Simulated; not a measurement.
## In8Sb9: geometry relaxation (part 1 of 3)

The run: geometry relaxation of In8Sb9 (slab, 17 atoms in the cell). Method and program: DFT r2SCAN, scalar-relativistic, plane waves, PAW, no spin polarisation.

The structure derives from an entry of the Crystallography Open Database. It belongs to a series of runs on one base structure; here: (2 1 0) slab, atoms relaxed. Figures and captions count atoms from 1; the log counts them from 0 in places.

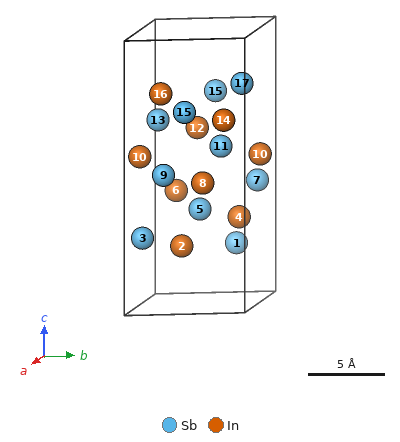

**Figure 1.** The structure as given in the input (spheres-only view of the cell of the calculation, with the vacuum cut short, seen slightly off an axis; atoms are numbered from 1 in the order of the input). An atom can appear more than once, as a periodic image.

**Input**
```yaml
crystal:
  lattice:
    - [6.5551547256, 0.0, 0.0]
    - [-3.2775773628, 7.3288857847, 0.0]
    - [0.0, 0.0, 26.7262172556]
  atoms:
    - { symbol: Sb, position: [0.1, 0.7, 0.2806233268] }
    - { symbol: In, position: [0.7, 0.4, 0.308045411] }
    - { symbol: Sb, position: [0.8, 0.1, 0.3354674951] }
    - { symbol: In, position: [0.4, 0.8, 0.3628895793] }
    - { symbol: Sb, position: [0.5, 0.5, 0.3903116634] }
    - { symbol: In, position: [0.1, 0.2, 0.4177337476] }
    - { symbol: Sb, position: [0.2, 0.9, 0.4451558317] }
    - { symbol: In, position: [0.8, 0.6, 0.4725779159] }
    - { symbol: Sb, position: [0.9, 0.3, 0.5] }
    - { symbol: In, position: [0.5, 0.0, 0.5274220841] }
    - { symbol: Sb, position: [0.6, 0.7, 0.5548441683] }
    - { symbol: In, position: [0.2, 0.4, 0.5822662524] }
    - { symbol: Sb, position: [0.3, 0.1, 0.6096883366] }
    - { symbol: In, position: [0.9, 0.8, 0.6371104207] }
    - { symbol: Sb, position: [0.0, 0.5, 0.6645325049] }
    - { symbol: In, position: [0.6, 0.2, 0.691954589] }
    - { symbol: Sb, position: [0.7, 0.9, 0.7193766732] }
basis:
  ecutwfc: 500
kpoints:
  mp_grid: { grid: [6, 5, 1] }
hamiltonian:
  xc: r2scan
scf:
  occupations: { method: gaussian, width: 0.1 }
output:
  forces: true
  eigenvalues: true
  write_density: true
  write_potential: true
  elf: true
  volumetric_format: npy
relax:
  adjacent_minimum: "off"
  f_tol: 0.02
  max_steps: 60
efield:
  axis: 3
  dipole_correction: true
  ramp_width: 0.04
```

Launch command:
```bash
dft run input.yaml --threads 4 --pin off --max-ram 10240MiB --backend cpu --events-out ev --progress --plain --runs-dir out
```

**Log**
```
Engine: dft, x86_64-unknown-linux-gnu
Pseudopotentials: kind: paw
Pseudopotential: Sb, paw, valence charge 15, recommended cutoff 500 eV (meta_gga), Sb.paw
Pseudopotential: In, paw, valence charge 13, recommended cutoff 500 eV (meta_gga), In.paw
Functional definition: r2SCAN
  parameter k0 = 0.174
  parameter k1 = 0.065
  parameter a1 = 4.9479
  exchange = r2scan_x(k0 = k0, k1 = k1, a1 = a1)
  correlation = r2scan_c
Crystal: 17 atoms, lattice volume = 1283.980 Å³
Basis set: ecut = 500 eV, 32621 PW (Γ), exchange–correlation on 192×240×800 points (64 copies of the dense FFT grid, shifted against one another)
Bands: 144, of which v1, the nominal top of the filled ones, is band 120 counted from 1 (119 counted from 0)
Symmetry: 1 space group operations
k-points: 16 of 30 (time reversal used)
Non-local potential: Sb, projectors of the file, l = 0: 2, l = 1: 2, l = 2: 2, l = 3: 2
Non-local potential: In, projectors of the file, l = 0: 2, l = 1: 2, l = 2: 2, l = 3: 2
PAW form: soft (Blöchl's): semilocal exchange-correlation on the pseudo side does not see the compensation charge
PAW frozen core: Sb, regenerated for the run's functional (the file was generated under x = pbe(κ = 0.804, μ = 0.2195149727645171), c = pbe(β = 0.06672455060314922))
PAW frozen core: In, regenerated for the run's functional (the file was generated under x = pbe(κ = 0.804, μ = 0.2195149727645171), c = pbe(β = 0.06672455060314922))
PAW one-centre angular grid: Sb, 590 points (default); XC on 160 Gauss nodes
PAW one-centre angular grid: In, 590 points (default); XC on 289 of its mesh's 2783 points in the sphere
Initial density: superposition of atomic densities (neutral atoms: chi_scale 0, normalization atom), corrected by the library's trained network
Initial wavefunctions: pseudopotential atomic-orbital guess
Functional: x = r2scan, c = r2scan; τ floored in thin density (d = 2e-4 eV/Å³)
SCF iter   1: F=—  HF=-103384.704261 eV  |F-HF|=—  |Δ(HF+E_count)|=         —  Δρ=4.26e-3  dr2=2.64e-1  dr2_τ=4.51e-2  ethr=1.77e-3  p=-0.000 e·Å  D=-4.95e-14 V/Å  ΔV_dip=0.00 eV  dr2_dipole=5.69e-6  V_vac-E_F(+/−)=4.85/4.85 eV  ⟨swp⟩=7.2  Hψ=9790  notcnv=0  defer=90
efield: sawtooth ramp at fractional position 0.9800 (placed from the atoms, in the widest stretch of the axis that holds none; the zero of the levels goes with the place), width 0.0400; the density the first Hamiltonian is built on has a dipole p = -0.000 e·Å; the dipole correction subtracts the counter field D = -4.95e-14 V/Å, which shifts the + side's vacuum level by +0.00 eV against the − side's; the planar-averaged density in the ramp window peaks in size at 2.8e-6 e/Å³
preconditioner: auto → LDOS  [metal: Δε(μ)=0.035 eV  Ē_g=13.254 eV  σ=0.100 eV  W_gap=0.19  n_scr=182 (ndim 8)  ℏωp=12.6 eV  f_vac=0.499  D(μ)=11.83/eV (n_scr^D=56)  β→1.0]
SCF iter   2: F=—  HF=-103384.765613 eV  |F-HF|=—  |Δ(HF+E_count)|=   6.14e-2  Δρ=2.21e-3  dr2=7.69e-2  dr2_τ=1.13e-3  ethr=1.10e-4  p=-0.000 e·Å  D=-3.20e-5 V/Å  ΔV_dip=0.00 eV  dr2_dipole=1.26e-5  V_vac-E_F(+/−)=4.79/4.78 eV  ⟨swp⟩=2.0  Hψ=4213  notcnv=0  defer=251
SCF iter   3: F=—  HF=-103384.745604 eV  |F-HF|=—  |Δ(HF+E_count)|=   2.00e-2  Δρ=7.39e-4  dr2=1.36e-2  dr2_τ=1.92e-4  ethr=3.22e-5  p=-0.000 e·Å  D=-1.38e-5 V/Å  ΔV_dip=0.00 eV  dr2_dipole=1.04e-6  V_vac-E_F(+/−)=4.82/4.82 eV  ⟨swp⟩=2.0  Hψ=3619  notcnv=0  defer=251
SCF iter   4: F=—  HF=-103384.745057 eV  |F-HF|=—  |Δ(HF+E_count)|=   5.47e-4  Δρ=2.42e-4  dr2=2.03e-3  dr2_τ=3.53e-5  ethr=5.71e-6  p=-0.000 e·Å  D=-1.29e-5 V/Å  ΔV_dip=0.00 eV  dr2_dipole=3.28e-7  V_vac-E_F(+/−)=4.82/4.82 eV  ⟨swp⟩=2.0  Hψ=3245  notcnv=0  defer=251
SCF iter   5: F=—  HF=-103384.745008 eV  |F-HF|=—  |Δ(HF+E_count)|=   4.89e-5  Δρ=1.23e-4  dr2=6.66e-4  dr2_τ=1.02e-5  ethr=8.51e-7  p=-0.000 e·Å  D=-8.50e-6 V/Å  ΔV_dip=0.00 eV  dr2_dipole=4.13e-8  V_vac-E_F(+/−)=4.82/4.82 eV  ⟨swp⟩=2.0  Hψ=3304  notcnv=0  defer=251
SCF iter   6: F=—  HF=-103384.744976 eV  |F-HF|=—  |Δ(HF+E_count)|=   3.19e-5  Δρ=4.30e-5  dr2=6.76e-5  dr2_τ=8.74e-7  ethr=2.79e-7  p=-0.000 e·Å  D=-9.35e-6 V/Å  ΔV_dip=0.00 eV  dr2_dipole=3.03e-9  V_vac-E_F(+/−)=4.82/4.82 eV  ⟨swp⟩=2.0  Hψ=3282  notcnv=0  defer=251
SCF iter   7: F=-103384.744985 eV  HF=-103384.744987 eV  |F-HF|=1.83e-6  |Δ(HF+E_count)|=   1.02e-5  Δρ=1.87e-5  dr2=9.64e-6  dr2_τ=2.54e-7  ethr=4.18e-9  p=-0.000 e·Å  D=-8.65e-6 V/Å  ΔV_dip=0.00 eV  dr2_dipole=1.75e-10  V_vac-E_F(+/−)=4.82/4.82 eV  ⟨swp⟩=21.2  Hψ=24803  notcnv=0
SCF 1 converged in 7 iterations: F = -103384.744985 eV  dr2 = 9.64e-6
  greatest PAW one-centre occupation: 0.994 electrons in one spin orbital (limit 2), on the Sb atom at site 16 (counted from 0), in its partial waves of l = 2
relax step   1: F+E_penalty+E_count = -103384.74498477 eV  Δ(F+E_penalty+E_count) = +0.000e0 eV  max|allowed force component| = 8.352e-1 eV/Å  Δτ_max = 0.0000 Å  (7 SCF iters, dr2 threshold 1.00e-5 eV, accepted)
Initial density: handed on by an earlier stage of this run
Initial wavefunctions: those handed on with the density
iter 1 solved again at ethr=1.32e-4 eV; its pass at ethr=3.10e-3 eV (dr2=3.17e-1 eV) is discarded
SCF iter   1: F=—  HF=-103384.108683 eV  |F-HF|=—  |Δ(HF+E_count)|=         —  Δρ=3.83e-3  dr2=3.22e-1  dr2_τ=2.64e0  ethr=1.32e-4  p=-0.000 e·Å  D=-8.65e-6 V/Å  ΔV_dip=0.00 eV  dr2_dipole=1.26e-5  V_vac-E_F(+/−)=4.76/4.76 eV  ⟨swp⟩=1.0  Hψ=8230  notcnv=0  defer=254
efield: sawtooth ramp at fractional position 0.9800 (handed on by an earlier solve), width 0.0400; the density the first Hamiltonian is built on has a dipole p = -0.000 e·Å; the dipole correction subtracts the counter field D = -8.65e-6 V/Å, which shifts the + side's vacuum level by +0.00 eV against the − side's; the planar-averaged density in the ramp window peaks in size at 1.1e-7 e/Å³
preconditioner: auto → LDOS  [metal: Δε(μ)=0.004 eV  Ē_g=13.223 eV  σ=0.100 eV  W_gap=0.02  n_scr=182 (ndim 8)  ℏωp=12.6 eV  f_vac=0.500  D(μ)=11.46/eV (n_scr^D=52)  β→1.0]
SCF iter   2: F=—  HF=-103385.587028 eV  |F-HF|=—  |Δ(HF+E_count)|=    1.48e0  Δρ=4.33e-3  dr2=5.21e-1  dr2_τ=1.37e-2  ethr=1.32e-4  p=0.000 e·Å  D=3.13e-5 V/Å  ΔV_dip=-0.00 eV  dr2_dipole=1.82e-5  V_vac-E_F(+/−)=4.75/4.75 eV  ⟨swp⟩=3.0  Hψ=4465  notcnv=0  defer=254
SCF iter   3: F=—  HF=-103385.471774 eV  |F-HF|=—  |Δ(HF+E_count)|=   1.15e-1  Δρ=1.79e-3  dr2=9.57e-2  dr2_τ=1.31e-4  ethr=1.32e-4  p=0.000 e·Å  D=3.99e-6 V/Å  ΔV_dip=-0.00 eV  dr2_dipole=4.17e-6  V_vac-E_F(+/−)=4.79/4.79 eV  ⟨swp⟩=2.0  Hψ=3295  notcnv=0  defer=254
SCF iter   4: F=—  HF=-103385.456935 eV  |F-HF|=—  |Δ(HF+E_count)|=   1.48e-2  Δρ=3.67e-4  dr2=2.75e-3  dr2_τ=2.30e-4  ethr=4.00e-5  p=-0.000 e·Å  D=-1.21e-5 V/Å  ΔV_dip=0.00 eV  dr2_dipole=6.33e-7  V_vac-E_F(+/−)=4.82/4.82 eV  ⟨swp⟩=2.0  Hψ=3374  notcnv=0  defer=254
SCF iter   5: F=—  HF=-103385.456736 eV  |F-HF|=—  |Δ(HF+E_count)|=   1.99e-4  Δρ=1.78e-4  dr2=1.09e-3  dr2_τ=2.19e-5  ethr=1.15e-6  p=-0.000 e·Å  D=-1.20e-5 V/Å  ΔV_dip=0.00 eV  dr2_dipole=2.30e-8  V_vac-E_F(+/−)=4.83/4.83 eV  ⟨swp⟩=2.0  Hψ=4196  notcnv=0  defer=258
SCF iter   6: F=—  HF=-103385.456725 eV  |F-HF|=—  |Δ(HF+E_count)|=   1.15e-5  Δρ=8.74e-5  dr2=3.05e-4  dr2_τ=2.45e-6  ethr=4.56e-7  p=-0.000 e·Å  D=-8.27e-6 V/Å  ΔV_dip=0.00 eV  dr2_dipole=6.70e-10  V_vac-E_F(+/−)=4.83/4.83 eV  ⟨swp⟩=2.0  Hψ=3367  notcnv=0  defer=258
SCF iter   7: F=—  HF=-103385.456722 eV  |F-HF|=—  |Δ(HF+E_count)|=   3.27e-6  Δρ=3.15e-5  dr2=5.37e-5  dr2_τ=4.18e-7  ethr=1.28e-7  p=-0.000 e·Å  D=-8.06e-6 V/Å  ΔV_dip=0.00 eV  dr2_dipole=2.21e-10  V_vac-E_F(+/−)=4.83/4.83 eV  ⟨swp⟩=2.0  Hψ=3247  notcnv=0  defer=258
SCF iter   8: F=-103385.456711 eV  HF=-103385.456717 eV  |F-HF|=6.12e-6  |Δ(HF+E_count)|=   4.04e-6  Δρ=1.43e-5  dr2=9.31e-6  dr2_τ=1.63e-7  ethr=1.82e-8  p=-0.000 e·Å  D=-6.48e-6 V/Å  ΔV_dip=0.00 eV  dr2_dipole=4.06e-9  V_vac-E_F(+/−)=4.83/4.83 eV  ⟨swp⟩=23.6  Hψ=24750  notcnv=0
SCF 2 converged in 8 iterations: F = -103385.456711 eV  dr2 = 9.31e-6
relax step   2: F+E_penalty+E_count = -103385.45671137 eV  Δ(F+E_penalty+E_count) = -7.117e-1 eV  max|allowed force component| = 6.811e-1 eV/Å  Δτ_max = 0.1949 Å  (8 SCF iters, dr2 threshold 4.36e-5 eV, accepted)
[... from here on the SCF iterations and repeated set-up lines of each step are left out, up to the last step ...]
SCF 3 converged in 7 iterations: F = -103385.972047 eV  dr2 = 1.30e-5
relax step   3: F+E_penalty+E_count = -103385.97204728 eV  Δ(F+E_penalty+E_count) = -5.153e-1 eV  max|allowed force component| = 4.479e-1 eV/Å  Δτ_max = 0.1999 Å  (7 SCF iters, dr2 threshold 2.90e-5 eV, accepted)
SCF 4 converged in 7 iterations: F = -103386.322082 eV  dr2 = 7.58e-5
relax step   4: F+E_penalty+E_count = -103386.32208225 eV  Δ(F+E_penalty+E_count) = -3.500e-1 eV  max|allowed force component| = 2.602e-1 eV/Å  Δτ_max = 0.1949 Å  (7 SCF iters, dr2 threshold 8.67e-5 eV, accepted)
SCF 5 converged in 9 iterations: F = -103386.511872 eV  dr2 = 9.79e-7
relax step   5: F+E_penalty+E_count = -103386.51187215 eV  Δ(F+E_penalty+E_count) = -1.898e-1 eV  max|allowed force component| = 2.066e-1 eV/Å  Δτ_max = 0.1939 Å  (9 SCF iters, dr2 threshold 2.29e-5 eV, accepted)
SCF 6 converged in 8 iterations: F = -103386.638442 eV  dr2 = 5.81e-6
relax step   6: F+E_penalty+E_count = -103386.63844174 eV  Δ(F+E_penalty+E_count) = -1.266e-1 eV  max|allowed force component| = 1.266e-1 eV/Å  Δτ_max = 0.1942 Å  (8 SCF iters, dr2 threshold 1.44e-5 eV, accepted)
SCF 7 converged in 9 iterations: F = -103386.722485 eV  dr2 = 1.75e-6
relax step   7: F+E_penalty+E_count = -103386.72248520 eV  Δ(F+E_penalty+E_count) = -8.404e-2 eV  max|allowed force component| = 9.425e-2 eV/Å  Δτ_max = 0.1950 Å  (9 SCF iters, dr2 threshold 6.02e-6 eV, accepted)
SCF 8 converged in 9 iterations: F = -103386.756446 eV  dr2 = 1.92e-6
relax step   8: F+E_penalty+E_count = -103386.75644620 eV  Δ(F+E_penalty+E_count) = -3.396e-2 eV  max|allowed force component| = 1.573e-1 eV/Å  Δτ_max = 0.1944 Å  (9 SCF iters, dr2 threshold 3.34e-6 eV, accepted)
SCF 9 converged in 8 iterations: F = -103386.747920 eV  dr2 = 2.13e-6
relax step   9: F+E_penalty+E_count = -103386.74791995 eV  Δ(F+E_penalty+E_count) = +8.526e-3 eV  max|allowed force component| = 2.656e-1 eV/Å  Δτ_max = 0.1014 Å  (8 SCF iters, dr2 threshold 1.37e-5 eV, rejected (line search))
SCF 10 converged in 10 iterations: F = -103386.766983 eV  dr2 = 2.77e-8
relax step  10: F+E_penalty+E_count = -103386.76698297 eV  Δ(F+E_penalty+E_count) = -1.054e-2 eV  max|allowed force component| = 2.393e-2 eV/Å  Δτ_max = 0.0493 Å  (10 SCF iters, accepted)
SCF 11 converged in 9 iterations: F = -103386.767488 eV  dr2 = 4.33e-8
relax step  11: F+E_penalty+E_count = -103386.76748826 eV  Δ(F+E_penalty+E_count) = -5.053e-4 eV  max|allowed force component| = 2.187e-2 eV/Å  Δτ_max = 0.0262 Å  (9 SCF iters, accepted)
SCF iter   1: F=—  HF=-103386.751541 eV  |F-HF|=—  |Δ(HF+E_count)|=         —  Δρ=2.75e-4  dr2=1.13e-3  dr2_τ=1.66e-2  ethr=3.85e-6  p=0.000 e·Å  D=1.49e-5 V/Å  ΔV_dip=-0.00 eV  dr2_dipole=1.95e-6  V_vac-E_F(+/−)=4.64/4.64 eV  ⟨swp⟩=3.0  Hψ=5028  notcnv=0  defer=261
efield: sawtooth ramp at fractional position 0.9800 (handed on by an earlier solve), width 0.0400; the density the first Hamiltonian is built on has a dipole p = 0.000 e·Å; the dipole correction subtracts the counter field D = 1.49e-5 V/Å, which shifts the + side's vacuum level by -0.00 eV against the − side's; the planar-averaged density in the ramp window peaks in size at 5.3e-8 e/Å³
preconditioner: auto → LDOS  [metal: Δε(μ)=0.039 eV  Ē_g=13.153 eV  σ=0.100 eV  W_gap=0.21  n_scr=182 (ndim 8)  ℏωp=12.6 eV  f_vac=0.512  D(μ)=6.05/eV (n_scr^D=12)  β→1.0]
SCF iter   2: F=—  HF=-103386.768677 eV  |F-HF|=—  |Δ(HF+E_count)|=   1.71e-2  Δρ=3.40e-4  dr2=2.82e-3  dr2_τ=8.64e-5  ethr=4.73e-7  p=0.000 e·Å  D=8.36e-6 V/Å  ΔV_dip=-0.00 eV  dr2_dipole=2.30e-7  V_vac-E_F(+/−)=4.64/4.64 eV  ⟨swp⟩=3.0  Hψ=5093  notcnv=0  defer=261  recentre
SCF iter   3: F=—  HF=-103386.767883 eV  |F-HF|=—  |Δ(HF+E_count)|=   7.94e-4  Δρ=1.18e-4  dr2=1.82e-4  dr2_τ=1.77e-6  ethr=4.73e-7  p=0.000 e·Å  D=8.57e-6 V/Å  ΔV_dip=-0.00 eV  dr2_dipole=3.38e-8  V_vac-E_F(+/−)=4.64/4.64 eV  ⟨swp⟩=2.0  Hψ=3959  notcnv=0  defer=261
SCF iter   4: F=—  HF=-103386.767903 eV  |F-HF|=—  |Δ(HF+E_count)|=   2.06e-5  Δρ=2.96e-5  dr2=1.71e-5  dr2_τ=4.16e-7  ethr=7.60e-8  p=0.000 e·Å  D=1.57e-5 V/Å  ΔV_dip=-0.00 eV  dr2_dipole=6.26e-10  V_vac-E_F(+/−)=4.64/4.64 eV  ⟨swp⟩=2.0  Hψ=3238  notcnv=0  defer=261
SCF iter   5: F=—  HF=-103386.767753 eV  |F-HF|=—  |Δ(HF+E_count)|=   1.50e-4  Δρ=1.39e-5  dr2=5.88e-6  dr2_τ=2.11e-7  ethr=7.16e-9  p=0.000 e·Å  D=1.50e-5 V/Å  ΔV_dip=-0.00 eV  dr2_dipole=6.87e-10  V_vac-E_F(+/−)=4.64/4.64 eV  ⟨swp⟩=2.0  Hψ=3963  notcnv=0  defer=261
SCF iter   6: F=—  HF=-103386.767752 eV  |F-HF|=—  |Δ(HF+E_count)|=   8.83e-7  Δρ=3.36e-6  dr2=2.71e-7  dr2_τ=9.79e-9  ethr=2.46e-9  p=0.000 e·Å  D=1.68e-5 V/Å  ΔV_dip=-0.00 eV  dr2_dipole=1.15e-9  V_vac-E_F(+/−)=4.64/4.64 eV  ⟨swp⟩=2.0  Hψ=3639  notcnv=0  defer=261
SCF iter   7: F=—  HF=-103386.767752 eV  |F-HF|=—  |Δ(HF+E_count)|=   1.30e-7  Δρ=2.08e-6  dr2=1.12e-7  dr2_τ=2.49e-9  ethr=4.18e-11  p=0.000 e·Å  D=1.63e-5 V/Å  ΔV_dip=-0.00 eV  dr2_dipole=3.01e-11  V_vac-E_F(+/−)=4.64/4.64 eV  ⟨swp⟩=18.2  Hψ=19266  notcnv=0
SCF iter   8: F=-103386.767752 eV  HF=-103386.767752 eV  |F-HF|=5.31e-9  |Δ(HF+E_count)|=   6.08e-9  Δρ=8.48e-7  dr2=1.74e-8  dr2_τ=3.04e-10  ethr=4.18e-11  p=0.000 e·Å  D=1.70e-5 V/Å  ΔV_dip=-0.00 eV  dr2_dipole=6.81e-11  V_vac-E_F(+/−)=4.64/4.64 eV  ⟨swp⟩=10.3  Hψ=15332  notcnv=0
SCF 12 converged in 8 iterations: F = -103386.767752 eV  dr2 = 1.74e-8
relax step  12: F+E_penalty+E_count = -103386.76775239 eV  Δ(F+E_penalty+E_count) = -2.641e-4 eV  max|allowed force component| = 1.221e-2 eV/Å  Δτ_max = 0.0117 Å  (8 SCF iters, accepted)
iter 1 solved again at ethr=7.28e-12 eV; its pass at ethr=3.10e-3 eV (dr2=1.74e-8 eV) is discarded
SCF iter   1: F=—  HF=-103386.767752 eV  |F-HF|=—  |Δ(HF+E_count)|=         —  Δρ=8.48e-7  dr2=1.74e-8  dr2_τ=3.04e-10  ethr=7.28e-12  p=0.000 e·Å  D=1.70e-5 V/Å  ΔV_dip=-0.00 eV  dr2_dipole=6.82e-11  V_vac-E_F(+/−)=4.64/4.64 eV  ⟨swp⟩=1.0  Hψ=6402  notcnv=0
efield: sawtooth ramp at fractional position 0.9800 (kept from the solve that this one continues, or follows in the run), width 0.0400; the density the first Hamiltonian is built on has a dipole p = 0.000 e·Å; the dipole correction subtracts the counter field D = 1.70e-5 V/Å, which shifts the + side's vacuum level by -0.00 eV against the − side's; the planar-averaged density in the ramp window peaks in size at 5.1e-8 e/Å³
preconditioner: auto → LDOS  [metal: Δε(μ)=0.037 eV  Ē_g=13.152 eV  σ=0.100 eV  W_gap=0.21  n_scr=182 (ndim 8)  ℏωp=12.6 eV  f_vac=0.512  D(μ)=6.06/eV (n_scr^D=12)  β→1.0]
SCF iter   2: F=-103386.767752 eV  HF=-103386.767752 eV  |F-HF|=6.48e-9  |Δ(HF+E_count)|=   2.01e-9  Δρ=6.74e-7  dr2=9.99e-9  dr2_τ=4.28e-10  ethr=7.28e-12  p=0.000 e·Å  D=1.70e-5 V/Å  ΔV_dip=-0.00 eV  dr2_dipole=3.83e-11  V_vac-E_F(+/−)=4.64/4.64 eV  ⟨swp⟩=10.1  Hψ=15368  notcnv=0
SCF 13 converged in 2 iterations: F = -103386.767752 eV  dr2 = 9.99e-9
```

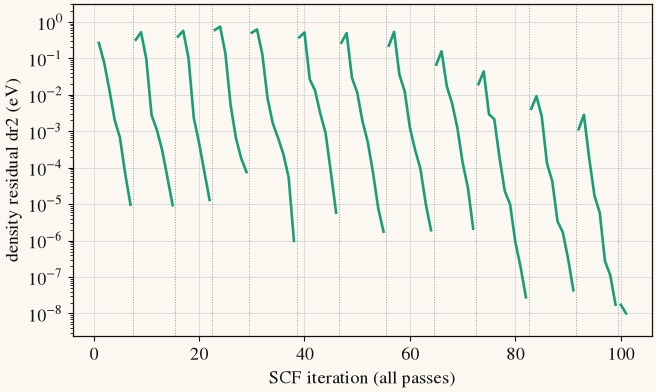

**Figure 2.** Convergence of the self-consistent field: density residual dr2 against the SCF iteration. Dotted lines part the SCF passes that the log prints in full.

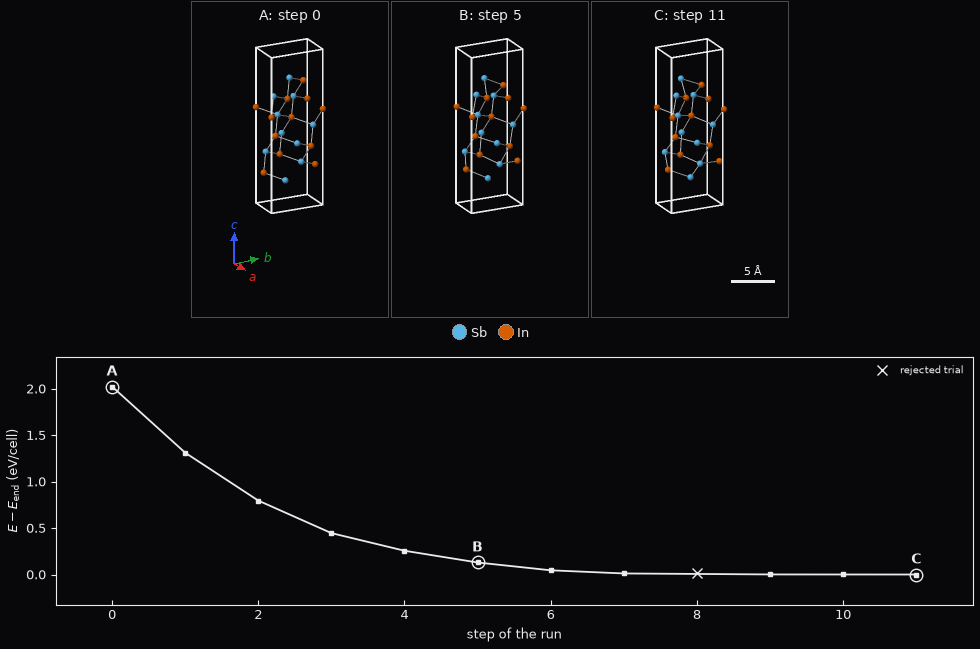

**Figure 3.** Frames of the relaxation (ball-and-stick view of the cell of the calculation, with the vacuum cut short (origin shifted), seen slightly off an axis) above the curves, on which the letters mark them (the first geometry is step 0 here and step 1 in the log).

Timing: the r2SCAN relaxation behind this (17 atoms in its input) took 13 min (wall time) on 4 threads of AMD EPYC 9R45 (Zen 5), with a peak memory of 8.2 GiB. The host was shared with other jobs. The program was a development build.
